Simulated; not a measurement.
## Electronic structure of K$_{2}$Te in real space

Input file:

```
crystal:
  lattice:
    - [0.0, 4.0733456725, 4.0733456725]
    - [4.0733456725, 0.0, 4.0733456725]
    - [4.0733456725, 4.0733456725, 0.0]
  atoms:
    - { symbol: K, position: [0.25, 0.25, 0.25] }
    - { symbol: K, position: [0.75, 0.75, 0.75] }
    - { symbol: Te, position: [0.0, 0.0, 0.0] }
basis:
  ecutwfc: 420
kpoints:
  mp_grid: { grid: [6, 6, 6] }
hamiltonian:
  xc: pbe
scf:
  occupations: { method: gaussian, width: 0.02 }
output:
  forces: true
  stress: true
  eigenvalues: true
  write_density: true
  write_potential: true
  elf: true
  volumetric_format: npy
```

Command:

```sh
dft run input.yaml --threads 2 --pin off --max-ram 5120MiB --backend cpu --events-out ev --progress --plain --runs-dir out
```

Below, planes, directions and counts refer to the conventional cell (a = 8.15 Å, b = 8.15 Å, c = 8.15 Å, α = 90.00°, β = 90.00°, γ = 90.00°).

Space group Fm-3m; changed on purpose from its base cell (volume × 0.97).

These are results of DFT PBE, scalar-relativistic, plane waves, PAW, not measurements.

The density is the valence pseudo-density of a PAW calculation; it isn't the true density close to the nuclei.

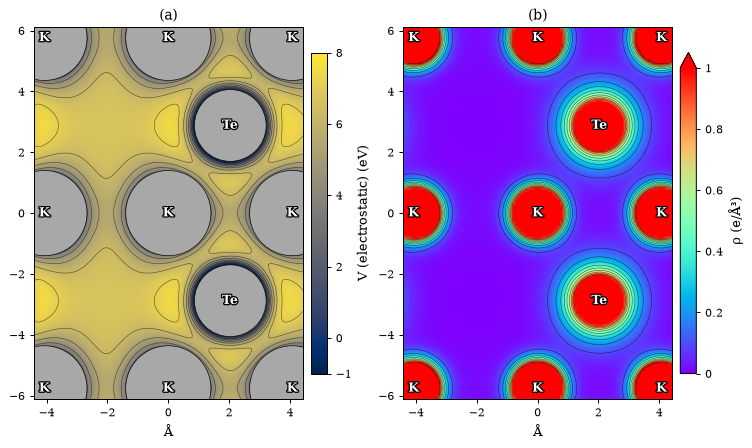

Figure 1. (a) electrostatic potential energy of an electron; (b) valence pseudo-density on the (011) plane of the conventional cell. Grey discs cover the atomic cores in the potential map.

> Describe what can be read from this map.

- The plane passes through K and Te nuclei.
- K–Te (3.53 Å): ρ at the midpoint is about 0.1 e/Å³, with its minimum of 0.08 e/Å³ about 1.5 Å from K.
- Between the atoms the lowest density in this plane is 0.002 e/Å³.
- Outside the cores the potential energy rises away from the atoms and is highest about 2.0 Å from the nearest atoms; its zero is arbitrary.

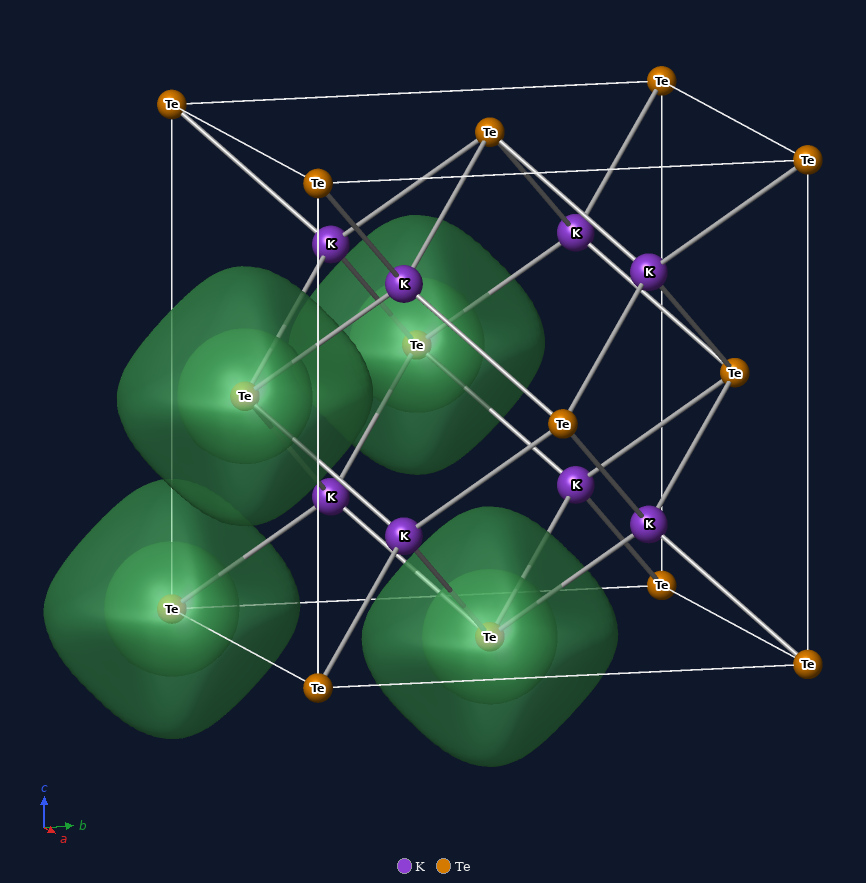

Figure 2. Isosurface of the electron localisation function at 0.6 (green), seen slightly off an axis. Core shells and regions of very low density are left out. Sticks mark near contacts.

> Describe the localisation domains.

The ELF exceeds this value in four regions wrapped around Te (the valence shell of each), counted in one cell of 12 atoms. Any copies at cell faces, edges or corners count once. Along the contacts the grid gives the following. K–Te (3.53 Å): the ELF peaks at about 0.75 in the valence shell of Te, 1.4 Å from its nucleus, and drops to about 0.05 between the two atoms; no localised pair shows between them.

> Metal or insulator at this level of theory?

It is gapped, with a Kohn–Sham gap of 2.2 eV at the computed k-points, an upper bound to the gap of this method.

The PBE single point behind this (3 atoms in its input) took 1.4 s of wall time on 2 threads (processor not recorded). The program was a development build.
